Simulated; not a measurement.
## Al₂O₃: a failed or faulty run and its cure

System: Al₂O₃ (5 atoms in the cell).
Method of run A: DFT, r2SCAN, plane waves, PAW.

The structure derives from a Materials Project entry. Text and figures count atoms from 1; the logs count them from 0 in places.

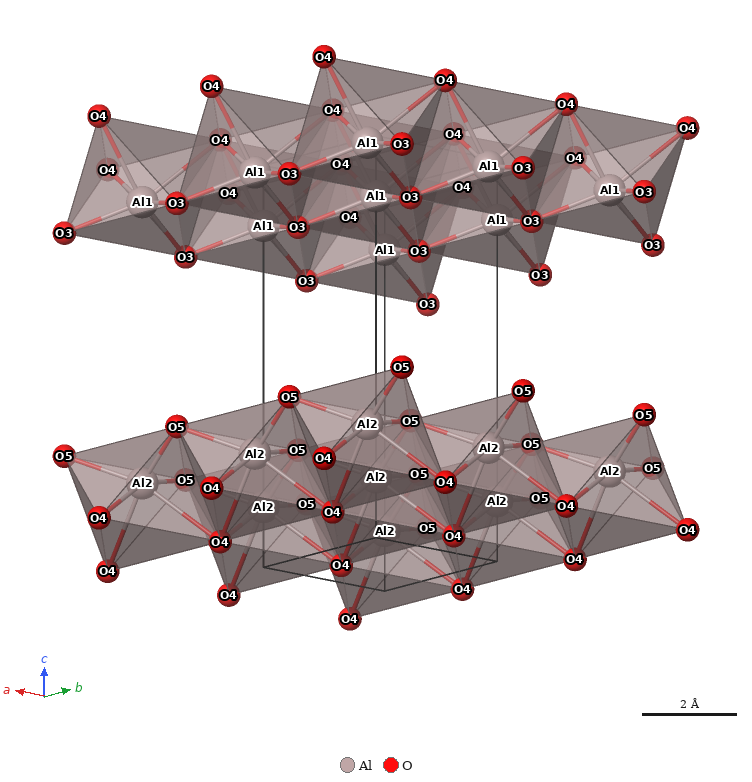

**Figure 1.** The input geometry (polyhedral view of the cell of the calculation, repeated 2 × 2 × 1, seen at an oblique angle; polyhedra are completed across the faces of the cell; atoms are numbered from 1 in the order of the input). An atom can appear more than once, as a periodic image.

### Input file, run A
```yaml
crystal:
  lattice:
    - [2.8843249483, 0.0, 0.0]
    - [-1.4421624742, 2.497898678, 0.0]
    - [0.0, 0.0, 9.33675446]
  atoms:
    - { symbol: Al, position: [0.0, 0.0, 0.85000767] }
    - { symbol: Al, position: [0.0, 0.0, 0.14999233] }
    - { symbol: O, position: [0.3333333333, 0.6666666667, 0.77768308] }
    - { symbol: O, position: [0.6666666667, 0.3333333333, 0.0] }
    - { symbol: O, position: [0.3333333333, 0.6666666667, 0.22231692] }
hamiltonian:
  xc: r2scan
  pseudopotentials: { kind: paw }
kpoints:
  mp_grid: { grid: [11, 11, 3] }
scf:
  max_iter: 80
output:
  forces: true
  stress: true
  eigenvalues: true
relax:
  f_tol: 0.01
  max_steps: 40
  cell: { stress_tol: 0.05 }
```

Command:
```bash
dft run input.yaml --threads 2 --pin off --max-ram 5632MiB --backend cpu --events-out ev --progress --plain --runs-dir out
```

Hardware: 2 threads of Arm Neoverse V2, 24 GiB of memory available, shared host.

### Output (run A)
```
Error: YAML parse error: `scf.occupations.method` is required: fixed only where the cell keeps a band gap throughout the run, explicit beside scf.occupations.values (under evaluate: without them), else a smearing such as fermi_dirac (scf.occupations.width is optional; its entry in the input reference gives the default)
```

Q: What went wrong, and how is the input to be mended?

A: The input was spoiled on purpose: no occupation method (`scf.occupations`). The program refused the input: “YAML parse error: `scf.occupations.method` is required: fixed only where the cell keeps a band gap throughout the run, explicit beside scf.occupations.values (under evaluate: without them), else a smearing such as fermi_dirac (scf.occupations.width is optional; its entry in the input reference gives the default)”

A run of the same system that converges differs from this input as follows (lines with − go, lines with + come):
```diff
-  max_iter: 80
+  occupations: { method: fermi_dirac, width: 0.05 }
```

### Output, shortened to warnings, some set-up lines, iterations and results (run B)
```
Basis set: ecut = 500 eV, 1679 PW (Γ), exchange–correlation on 96×96×288 points (64 copies of the dense FFT grid, shifted against one another)
Symmetry: 12 space group operations
k-points: 32 of 363 (time reversal used)
Initial density: superposition of atomic densities (neutral atoms: chi_scale 0, normalization atom), corrected by the library's trained network
[...]
SCF iter   1: F=—  HF=-2793.783302 eV  |F-HF|=—  |Δ(HF+E_count)|=         —  Δρ=7.47e-3  dr2=5.47e-2  dr2_τ=2.93e-1  ethr=1.77e-3  ⟨swp⟩=8.2  Hψ=3886  notcnv=0
SCF iter   2: F=—  HF=-2794.005194 eV  |F-HF|=—  |Δ(HF+E_count)|=   2.22e-1  Δρ=5.49e-3  dr2=1.08e-2  dr2_τ=1.77e-3  ethr=2.28e-4  ⟨swp⟩=3.1  Hψ=1436  notcnv=0  defer=32
SCF iter   3: F=—  HF=-2794.005967 eV  |F-HF|=—  |Δ(HF+E_count)|=   7.73e-4  Δρ=2.71e-3  dr2=3.30e-3  dr2_τ=4.71e-4  ethr=4.52e-5  ⟨swp⟩=3.7  Hψ=1296  notcnv=0  defer=32
SCF iter   4: F=—  HF=-2794.006536 eV  |F-HF|=—  |Δ(HF+E_count)|=   5.68e-4  Δρ=8.04e-4  dr2=3.44e-4  dr2_τ=6.87e-5  ethr=1.37e-5  ⟨swp⟩=3.2  Hψ=1105  notcnv=0  defer=32
SCF iter   5: F=—  HF=-2794.006557 eV  |F-HF|=—  |Δ(HF+E_count)|=   2.16e-5  Δρ=1.70e-4  dr2=7.84e-6  dr2_τ=1.18e-6  ethr=1.43e-6  ⟨swp⟩=2.4  Hψ=995  notcnv=0  defer=32
[... 143 lines ...]
SCF iter   2: F=—  HF=-2794.044617 eV  |F-HF|=—  |Δ(HF+E_count)|=   1.60e-6  Δρ=1.65e-6  dr2=1.10e-9  dr2_τ=2.26e-10  ethr=1.90e-11  ⟨swp⟩=3.8  Hψ=1391  notcnv=0
SCF iter   3: F=—  HF=-2794.044617 eV  |F-HF|=—  |Δ(HF+E_count)|=  2.29e-10  Δρ=7.74e-7  dr2=1.17e-10  dr2_τ=1.91e-11  ethr=4.59e-12  ⟨swp⟩=2.1  Hψ=810  notcnv=0
SCF iter   4: F=-2794.044617 eV  HF=-2794.044617 eV  |F-HF|=2.27e-12  |Δ(HF+E_count)|=  5.91e-11  Δρ=2.39e-7  dr2=1.24e-11  dr2_τ=2.99e-12  ethr=1.00e-12  ⟨swp⟩=6.7  Hψ=2662  …
SCF 18 converged in 4 iterations: F = -2794.044617 eV  dr2 = 1.24e-11
relax step  18: F+E_penalty+E_count = -2794.04461728 eV  Δ(F+E_penalty+E_count) = -1.083e-6 eV  max|allowed force component| = 8.961e-5 eV/Å  Δτ_max = 0.0000 Å  P = -0.000 …
basis re-selected at this cell: Δ(F+E_penalty+E_count) = -1.083e-6 eV, ΔP = +0.000 GPa vs the last step (what re-selecting the basis moved, of the pressure what is left beyond the Pulay correction that the steps carried, after the strain that the cell walked since its last selection, with what the …
SCF converged after 4 iterations
Free energy (F): -2794.044617 eV
Harris-Foulkes:  -2794.044617 eV  (|F-HF|=2.27e-12)
Internal energy: -2794.044617 eV  (E = F + TS)
E sigma→0 (E₀):  -2794.044617 eV
Fermi energy:    6.914633 eV
--- Per-component energies (eV) ---
  E_band       = -61.737708
  E_kinetic    = 592.816450
  E_local      = -1560.707596  (includes V_loc(G=0)·N_el)
  E_nonlocal   = 159.783423
  E_hartree    = 615.286087
  E_xc         = -299.431883
  E_vxc        = -388.344988  (∫ρ·V_xc dr)
  E_paw        = -1428.041887  (= ΣΔE_a)
  E_vpaw       = -119.974718  (= ΣTr[D̂ρ^β])
  E_aug_tail   = 0.003124  (compensation charges beyond the density's cutoff)
  E_vtau       = 24.114384  (kinetic-family band-sum trace: ∫τ·v_τ [+ j·A + Jᵃ·Aᵃ] dr)
  E_ewald      = -873.536296
  E_core_change = -0.216039  (= ΣΔE_core)
  E_smearing   = -0.000000  (= −TS)
  E_closure    = -0.000000  (closes the sum)
  Σ components = -2794.044617   (vs F -2794.044617, Δ=0.00e0)
--- Forces (eV/Å), atoms counted from 1 ---
  atom   1  Al    -0.00000000     0.00000000     0.00008961
  atom   2  Al    -0.00000000     0.00000000    -0.00008961
  atom   3  O      0.00000000    -0.00000000    -0.00005625
  atom   4  O      0.00000000     0.00000000     0.00000000
  atom   5  O      0.00000000    -0.00000000     0.00005625
  max |Σ_I F_I| component: 2.04e-16 eV/Å
--- Stress (GPa, compression-positive) ---
        0.000123       0.000000       0.000000
       -0.000000       0.000123       0.000000
        0.000000       0.000000      -0.000918
  P = ⅓ Tr σ = -0.0002 GPa (-0.002 kbar)
--- Relaxed structure (16 steps of the walk, 15 accepted, 2 SCFs on fresh bases) ---
  F+E_penalty+E_count = -2794.04461728 eV   max|allowed force component| = 8.961e-5 eV/Å   (the final SCF, on the basis selected at the relaxed cell)
  cell:  # Å, volume = 54.1082 Å³
    - [2.855667192898432, 2.8580683030998425e-11, 0.0]
    - [-1.4278335964739675, 2.4730803337895484, 0.0]
    - [0.0, 0.0, 7.661554707117032]
  atoms:
[...]
```

### The two runs side by side

```tsv
quantity	run A	run B
outcome	refused	converged
free energy per atom (eV)	–	−558.8089
gap on the mesh (eV)	–	5.66
pressure (GPa)	–	0.00
volume per atom (Å³)	–	10.82
largest force (eV/Å)	–	0.000
SCF iterations	–	117
irreducible k-points	–	32
```
